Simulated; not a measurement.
## Run report: Al$_{5}$P$_{6}$, single-point calculation

Al$_{5}$P$_{6}$ (slab, 11 atoms in the cell), computed with DFT PBE, scalar-relativistic, plane waves, PAW, no spin polarisation.

The structure derives from an entry of the Crystallography Open Database. It belongs to a series of runs on one base structure; here: (1 0 0) slab cut from the bulk. Figures and captions count atoms from 1; the log counts them from 0 in places.

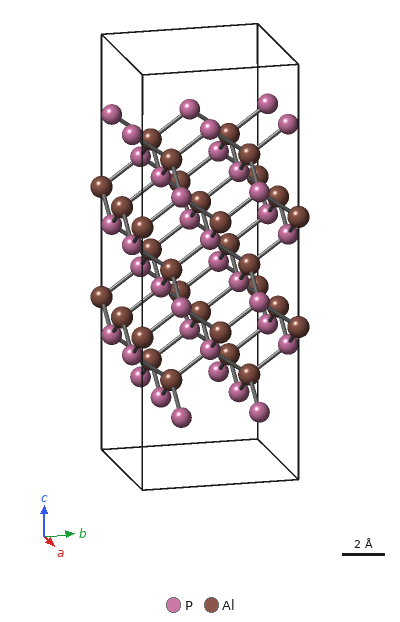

*The structure as given in the input (ball-and-stick view of the 2 × 2 repeat of the cell, with the vacuum cut short, seen slightly off an axis). An atom can appear more than once, as a periodic image.*

Near neighbours in the periodic cell (some may lie outside the picture): P has 2 Al at 2.38 Å; Al has 4 P at 2.38 Å; P has 4 Al at 2.38 Å.

Key numbers:

| quantity | value |
| --- | --- |
| outcome | converged |
| electrons treated | 45 |
| free energy | −7223.8720 eV |
| work function, top face | 6.44 eV |
| work function, bottom face | 6.44 eV |
| Fermi energy | −0.487 eV |
| gap on the k-point mesh | none (metallic) |
| work function (upper face) | 6.44 eV |
| largest force (length of the vector) | 0.364 eV/Å |
| hardware | 1 thread of Arm Neoverse V1, 24 GiB of memory available, shared host |
| wall time | 40 s |
| peak memory | 0.55 GiB |

The program warns: the exchange-correlation potential is rough where the density is thin.

Input:
```yaml
crystal:
  lattice:
    - [3.8938964335, 0.0, 0.0]
    - [0.0, 3.8938964335, 0.0]
    - [0.0, 0.0, 28.7670028668]
  atoms:
    - { symbol: P, position: [0.0, 0.5, 0.2607153771] }
    - { symbol: Al, position: [0.5, 0.5, 0.3085723017] }
    - { symbol: P, position: [0.5, 0.0, 0.3564292263] }
    - { symbol: Al, position: [0.0, 0.0, 0.4042861508] }
    - { symbol: P, position: [0.0, 0.5, 0.4521430754] }
    - { symbol: Al, position: [0.5, 0.5, 0.5] }
    - { symbol: P, position: [0.5, 0.0, 0.5478569246] }
    - { symbol: Al, position: [0.0, 0.0, 0.5957138492] }
    - { symbol: P, position: [0.0, 0.5, 0.6435707737] }
    - { symbol: Al, position: [0.5, 0.5, 0.6914276983] }
    - { symbol: P, position: [0.5, 0.0, 0.7392846229] }
basis:
  ecutwfc: 420
kpoints:
  mp_grid: { grid: [7, 7, 1] }
hamiltonian:
  xc: pbe
scf:
  occupations: { method: gaussian, width: 0.05 }
output:
  forces: true
  stress: true
  eigenvalues: true
  write_density: true
  write_potential: true
  elf: true
  volumetric_format: npy
efield:
  axis: 3
  dipole_correction: true
  ramp_width: 0.04
```

Run as:
```bash
dft run input.yaml --threads 1 --pin off --max-ram 2560MiB --backend cpu --events-out ev --progress --plain --runs-dir out
```

What the program printed:
```
Engine: dft, aarch64-unknown-linux-gnu
Pseudopotentials: kind: paw
Pseudopotential: P, paw, valence charge 5, recommended cutoff 420 eV (normal), P.paw
Pseudopotential: Al, paw, valence charge 3, recommended cutoff 420 eV (normal), Al.paw
Functional definition: PBE
  parameter kappa = 0.804
  parameter beta = 0.06672455060314922
  exchange = pbe_x(kappa = kappa, mu = beta*pi^2/3)
  correlation = pbe_c(beta = beta)
Crystal: 11 atoms, lattice volume = 436.178 Å³
Basis set: ecut = 420 eV, 8609 PW (Γ), exchange–correlation on 54×54×400 points (8 copies of the dense FFT grid, shifted against one another)
Bands: 34, of which v1, the nominal top of the filled ones, is band 23 counted from 1 (22 counted from 0)
Symmetry: 4 space group operations
k-points: 16 of 49
Non-local potential: P, projectors of the file, l = 0: 2, l = 1: 2, l = 2: 2
Non-local potential: Al, projectors of the file, l = 0: 2, l = 1: 2, l = 2: 1
PAW form: soft (Blöchl's): semilocal exchange-correlation on the pseudo side does not see the compensation charge
PAW one-centre angular grid: P, 110 points (default); XC on 64 Gauss nodes
PAW one-centre angular grid: Al, 110 points (default); XC on 64 Gauss nodes
Initial density: superposition of atomic densities (neutral atoms: chi_scale 0, normalization atom), corrected by the library's trained network
Initial wavefunctions: pseudopotential atomic-orbital guess
Functional: x = pbe(κ = 0.804, μ = 0.2195149727645171), c = pbe(β = 0.06672455060314922)
SCF iter   1: F=—  HF=-7223.917439 eV  |F-HF|=—  |Δ(HF+E_count)|=         —  Δρ=3.95e-3  dr2=3.63e-1  ethr=1.77e-3  p=-0.000 e·Å  D=-2.04e-15 V/Å  ΔV_dip=0.00 eV  dr2_dipole=2.14e-10  V_vac-E_F(+/−)=6.55/6.55 eV  ⟨swp⟩=9.2  Hψ=3586  notcnv=0  defer=30
efield: sawtooth ramp at fractional position 0.9800 (placed from the atoms, in the widest stretch of the axis that holds none; the zero of the levels goes with the place), width 0.0400; the density the first Hamiltonian is built on has a dipole p = -0.000 e·Å; the dipole correction subtracts the counter field D = -2.04e-15 V/Å, which shifts the + side's vacuum level by +0.00 eV against the − side's; the planar-averaged density in the ramp window peaks in size at 9.7e-6 e/Å³
preconditioner: auto → LDOS  [metal: Δε(μ)=0.036 eV  Ē_g=7.926 eV  σ=0.050 eV  W_gap=0.36  n_scr=52 (ndim 8)  ℏωp=11.9 eV  f_vac=0.401  D(μ)=4.54/eV (n_scr^D=12)  β→1.0]
SCF iter   2: F=—  HF=-7223.884232 eV  |F-HF|=—  |Δ(HF+E_count)|=   3.32e-2  Δρ=3.93e-3  dr2=7.95e-2  ethr=8.07e-4  p=0.000 e·Å  D=9.20e-7 V/Å  ΔV_dip=-0.00 eV  dr2_dipole=2.44e-5  V_vac-E_F(+/−)=6.54/6.54 eV  ⟨swp⟩=2.8  Hψ=879  notcnv=0  defer=63
SCF iter   3: F=—  HF=-7223.876259 eV  |F-HF|=—  |Δ(HF+E_count)|=   7.97e-3  Δρ=1.49e-3  dr2=5.63e-2  ethr=1.77e-4  p=-0.000 e·Å  D=-1.01e-6 V/Å  ΔV_dip=0.00 eV  dr2_dipole=7.36e-7  V_vac-E_F(+/−)=6.49/6.49 eV  ⟨swp⟩=2.1  Hψ=784  notcnv=0  defer=81
SCF iter   4: F=—  HF=-7223.873322 eV  |F-HF|=—  |Δ(HF+E_count)|=   2.94e-3  Δρ=7.46e-4  dr2=1.59e-2  ethr=1.25e-4  p=-0.000 e·Å  D=-1.42e-6 V/Å  ΔV_dip=0.00 eV  dr2_dipole=4.05e-7  V_vac-E_F(+/−)=6.48/6.48 eV  ⟨swp⟩=1.0  Hψ=463  notcnv=0  defer=81
SCF iter   5: F=—  HF=-7223.872152 eV  |F-HF|=—  |Δ(HF+E_count)|=   1.17e-3  Δρ=1.51e-4  dr2=6.18e-4  ethr=3.54e-5  p=-0.000 e·Å  D=-1.34e-6 V/Å  ΔV_dip=0.00 eV  dr2_dipole=3.98e-8  V_vac-E_F(+/−)=6.46/6.46 eV  ⟨swp⟩=1.0  Hψ=463  notcnv=0  defer=81
SCF iter   6: F=—  HF=-7223.872133 eV  |F-HF|=—  |Δ(HF+E_count)|=   1.84e-5  Δρ=4.67e-5  dr2=6.80e-5  ethr=1.37e-6  p=-0.000 e·Å  D=-1.58e-6 V/Å  ΔV_dip=0.00 eV  dr2_dipole=1.79e-8  V_vac-E_F(+/−)=6.45/6.45 eV  ⟨swp⟩=2.1  Hψ=741  notcnv=0  defer=81
SCF iter   7: F=—  HF=-7223.871964 eV  |F-HF|=—  |Δ(HF+E_count)|=   1.69e-4  Δρ=1.15e-5  dr2=5.47e-6  ethr=1.51e-7  p=-0.000 e·Å  D=-2.97e-7 V/Å  ΔV_dip=0.00 eV  dr2_dipole=3.11e-9  V_vac-E_F(+/−)=6.44/6.44 eV  ⟨swp⟩=2.2  Hψ=681  notcnv=0  defer=81
SCF iter   8: F=—  HF=-7223.871964 eV  |F-HF|=—  |Δ(HF+E_count)|=   3.22e-7  Δρ=5.19e-6  dr2=2.66e-7  ethr=1.21e-8  p=-0.000 e·Å  D=-5.27e-7 V/Å  ΔV_dip=0.00 eV  dr2_dipole=1.10e-9  V_vac-E_F(+/−)=6.44/6.44 eV  ⟨swp⟩=2.3  Hψ=740  notcnv=0  defer=81
SCF iter   9: F=-7223.871964 eV  HF=-7223.871964 eV  |F-HF|=4.40e-8  |Δ(HF+E_count)|=   7.60e-8  Δρ=2.36e-6  dr2=8.44e-8  ethr=2.22e-10  p=-0.000 e·Å  D=-1.74e-7 V/Å  ΔV_dip=0.00 eV  dr2_dipole=5.02e-13  V_vac-E_F(+/−)=6.44/6.44 eV  ⟨swp⟩=21.3  Hψ=5700  notcnv=0
SCF 1 converged in 9 iterations: F = -7223.871964 eV  dr2 = 8.44e-8
  greatest PAW one-centre occupation: 0.818 electrons in one spin orbital (limit 2), on the P atom at site 0 (counted from 0), in its partial waves of l = 0
WARN: The input density's exchange-correlation potential varies sharply where the density is thin. Do not read a vacuum level from v_tot or v_xc, or from such a field of the output density. On a cell that repeats whose density bears no net charge and no dipole along the vacuum's axis use v_es (v_loc + v_h of the components); under efield.dipole_correction with no amplitude use v_es + v_field, which holds any external_charges[].barrier, or the levels of the report's work_function block, which leave it out; under a non-zero efield.amplitude the vacuum is tilted and has no level; on a cell that repeats and bears such a dipole with no correction it is tilted too, and efield.dipole_correction with no amplitude gives each side of its ramp a level where efield: is served; in a cell that repeats whose density bears a net charge (total_charge, or a fill off its count) it is curved and has none; of a slab under crystal.periodic whose density bears no net charge use v_es, which has a level on each side, short of where the two are joined; of another it falls or rises all the way out and has none; of a slab beside external_charges read slab_vacuum_level instead, which it has where they leave it neutral. The grid or the basis barely resolves most such structure, and the values can differ between equally converged runs; as a rule a tighter scf.convergence.dr2_threshold does not remove it. Where the density itself ripples (under the LDA too) a higher basis.ecutwfc lessens it. The files hold the spikes' plane waves up to the density's cutoff. Files: v_tot and the like, and their columns of v_z.tsv (output.write_potential); v_xc and the like, and their columns of v_comp_z.tsv (output.write_potential_components); where files of the output density stand in their place, no point of their own thin density is over the threshold below, and this is of outcome.potential() and, of a run that writes arrays (npy), the arrays of these names. Measured: with its Gaussian average of σ = 0.25 Å subtracted twice, the exchange-correlation potential is over 0.1 eV at 1 of the grid points where the equally averaged density (valence and model cores) is under 1e-3 e/Å³, and 0.100 eV at the most among them, at an averaged density of 3.4e-8 e/Å³. See output.write_potential in the manual, Limitations
SCF converged after 9 iterations
Free energy (F): -7223.871964 eV
Harris-Foulkes:  -7223.871964 eV  (|F-HF|=4.40e-8)
Internal energy: -7223.860332 eV  (E = F + TS)
E sigma→0 (E₀):  -7223.866148 eV
Entropy (-TS):   -0.011632 eV (-1.057 meV/atom)
Fermi energy:    -0.487217 eV
Dipole field:    D = 0.000000 V/Å  (p = 0.000001 e·Å, saw-weighted, corrected)
Work function:   Φ+ = 6.4404 eV   Φ− = 6.4404 eV
Levels:          The Fermi level and band energies are counted from a zero that moves with the ramp; work functions are not
--- Per-component energies (eV) ---
  E_band       = -213.023610
  E_kinetic    = 526.630578
  E_local      = -12769.137487  (includes V_loc(G=0)·N_el)
  E_nonlocal   = 256.120208
  E_hartree    = 6169.099813
  E_xc         = -561.513011
  E_vxc        = -500.806733  (∫ρ·V_xc dr)
  E_paw        = -5753.431528  (= ΣΔE_a)
  E_vpaw       = -64.039978  (= ΣTr[D̂ρ^β])
  E_aug_tail   = 0.000008  (compensation charges beyond the density's cutoff)
  E_efield     = 0.000000  (sawtooth field / dipole correction)
  E_vefield    = 0.000000  (∫n·V_field dr)
  E_ewald      = 4908.371086
  E_smearing   = -0.011632  (= −TS)
  E_closure    = -0.000000  (closes the sum)
  Σ components = -7223.871964   (vs F -7223.871964, Δ=0.00e0)
--- Forces (eV/Å), atoms counted from 1 ---
  atom   1  P      0.00000000     0.00000000     0.26989821
  atom   2  Al     0.00000000     0.00000000    -0.36429720
  atom   3  P      0.00000000     0.00000000     0.21818392
  atom   4  Al     0.00000000     0.00000000    -0.16996593
  atom   5  P      0.00000000     0.00000000     0.03618050
  atom   6  Al     0.00000000     0.00000000    -0.00000070
  atom   7  P      0.00000000     0.00000000    -0.03617753
  atom   8  Al     0.00000000     0.00000000     0.16996572
  atom   9  P      0.00000000     0.00000000    -0.21818539
  atom  10  Al     0.00000000     0.00000000     0.36429443
  atom  11  P      0.00000000     0.00000000    -0.26989606
  max |Σ_I F_I| component: 3.19e-8 eV/Å
--- Stress (GPa, compression-positive) ---
       -0.739654       0.000000       0.000000
        0.000000      -0.739654       0.000000
        0.000000       0.000000      -0.245907
  P = ⅓ Tr σ = -0.5751 GPa (-5.751 kbar)
--- Band table (eV; the first three rows and the last of 16) ---
  k-point 0: bands = ["-11.8921", "-11.4756", "-10.9417", "-10.3302", "-9.4808", "-9.3685", "-5.4173", "-4.3752", "-3.1921", "-2.5860", "-2.5860", "-2.1813", "-2.1813", "-1.9886", "-1.6785", "-1.6785", "-1.1302", "-1.1302", "-0.8079", "-0.5680", "-0.5680", "-0.4219", "0.5933", "0.5933", "1.2337", "1.7714", "2.1842", "2.3365", "2.9609", "3.0186", "3.0365", "3.6141", "3.8102", "3.8349"]
  k-point 1: bands = ["-11.7499", "-11.3439", "-10.8292", "-10.2536", "-9.4308", "-9.3284", "-5.3914", "-4.5607", "-3.6837", "-3.1733", "-2.7810", "-2.5432", "-2.4696", "-2.0786", "-1.9433", "-1.7168", "-1.6005", "-1.0969", "-1.0510", "-0.5889", "-0.5763", "-0.4795", "0.1769", "0.6449", "1.6377", "2.2632", "2.8897", "2.9836", "3.2420", "3.2936", "3.6175", "3.9991", "4.1797", "4.3861"]
  k-point 2: bands = ["-11.3467", "-10.9826", "-10.5457", "-10.1195", "-9.4113", "-9.1971", "-5.4971", "-5.2215", "-4.6614", "-4.1039", "-3.5074", "-3.4175", "-2.6259", "-2.1438", "-1.9761", "-1.8034", "-1.4480", "-1.4161", "-1.0714", "-0.7793", "-0.6654", "-0.6292", "-0.3208", "0.7577", "2.1632", "2.6535", "2.8588", "2.9728", "3.4679", "4.3294", "4.4913", "4.5556", "4.6662", "4.8107"]
  k-point 15: bands = ["-9.9458", "-9.8375", "-9.7291", "-9.7229", "-8.7797", "-8.7796", "-5.7270", "-5.5560", "-5.4994", "-5.1432", "-5.1148", "-3.6729", "-3.6692", "-3.0936", "-3.0874", "-2.8560", "-2.8296", "-2.6348", "-2.4682", "-2.4669", "-1.0897", "-1.0857", "-0.9822", "-0.9223", "1.6974", "1.7731", "2.4028", "2.5409", "2.9694", "3.2505", "3.5738", "3.8919", "4.2454", "4.7896"]
```

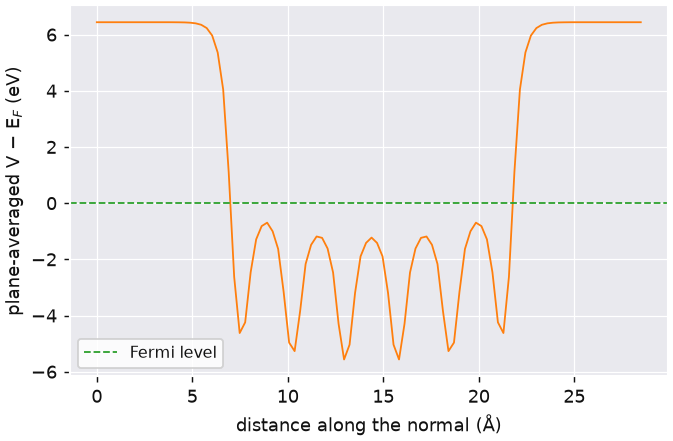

*Plane average of the electrostatic potential energy of an electron across the cell, from the Fermi level.*

The vacuum level lies 6.44 eV above the Fermi level.

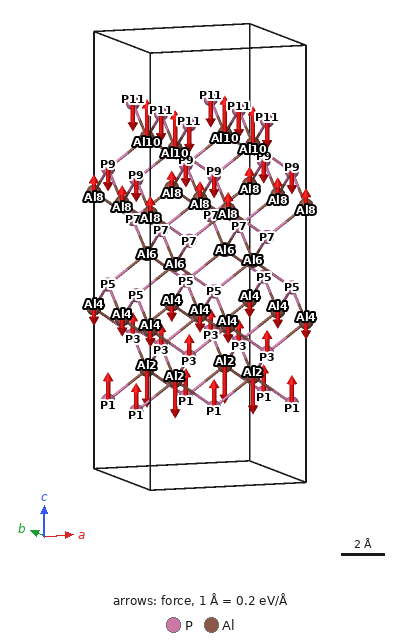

*Forces on the atoms as red arrows (ball-and-stick view of the 2 × 2 repeat of the cell, with the vacuum cut short, seen slightly off an axis; atoms are numbered from 1 in the order of the input).*

The largest act on Al2, Al10 (0.36 eV/Å); P1, P11 (0.27 eV/Å); P3, P9 (0.22 eV/Å); Al4, Al8 (0.17 eV/Å). The geometry is not a stationary point of this energy.

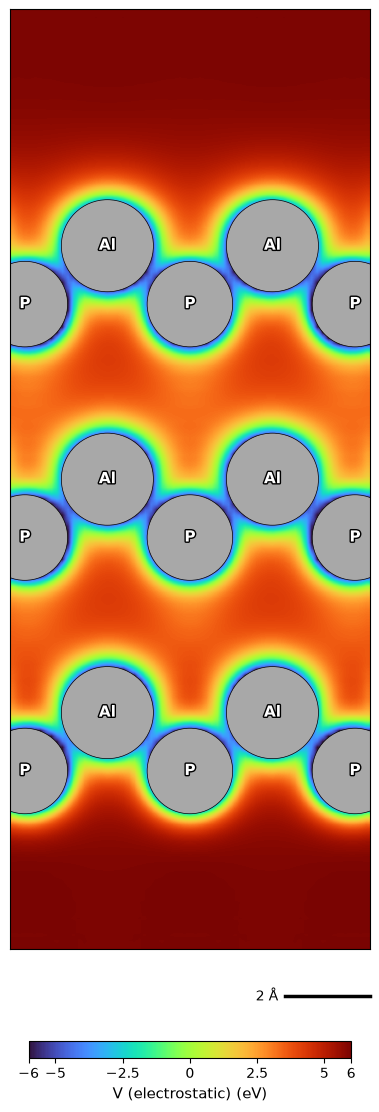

*Electrostatic potential (local pseudopotential plus Hartree) felt by an electron on the (010) plane of the calculation cell, a cut from vacuum to vacuum. Grey discs, where drawn, cover atomic cores.*

The fields are those of the smooth PAW valence density.

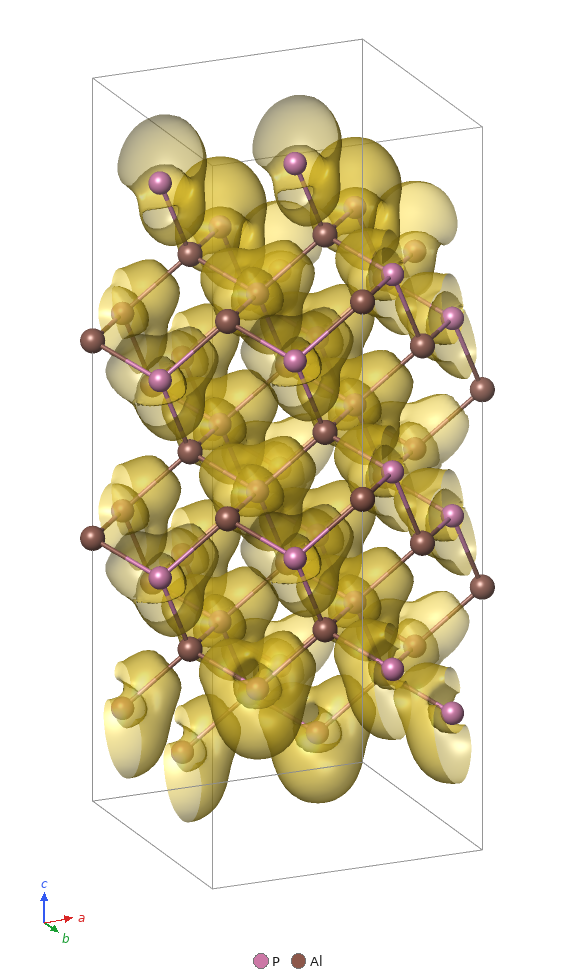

*Isosurface of the electron localisation function at 0.7 (yellow), seen at an oblique angle. Core shells and regions of very low density are left out. Sticks mark near contacts.*

Values along some short contacts: Al–P (2.38 Å): the ELF peaks at about 0.95 between the atoms, as expected for localised, shared-pair bonding.
